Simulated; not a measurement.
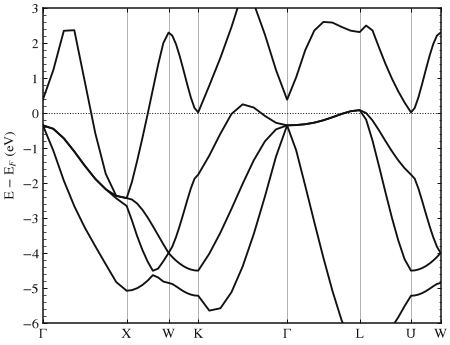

Band structure. Energies are counted from the Fermi level. The path runs straight from each named point to the next.

Question: What lattice type does the k path imply?

Answer: A face-centred cubic lattice: the path Γ–X–W–K–Γ–L–U–W runs through the special points of its Brillouin zone.

Structure: rocksalt InP, space group Fm-3m (No. 225), 2 atoms in the primitive cell; cubic a = 5.538 Å.

Level of theory: PBEsol, all-electron LAPW, no spin polarisation, no spin-orbit coupling, 8×8×8 k mesh, Fermi-Dirac smearing of 0.05 eV.

Question: Is there a gap at the Fermi level?

Answer: A metal: bands cross the Fermi level along this path.

Spin-orbit coupling is left out, which matters for In. The cell is at −3 GPa in this functional. The usual form of InP is zincblende. Bands are joined in order of energy, so crossings between the computed points show as kinks or gaps.

Time and hardware: the PBEsol band structure behind this (2 atoms in its input) needed 11 s of wall time on one thread of AMD EPYC 7R43 (Zen 3), with a peak memory of 0.3 GiB. The host was shared with other jobs. The program was a development build.
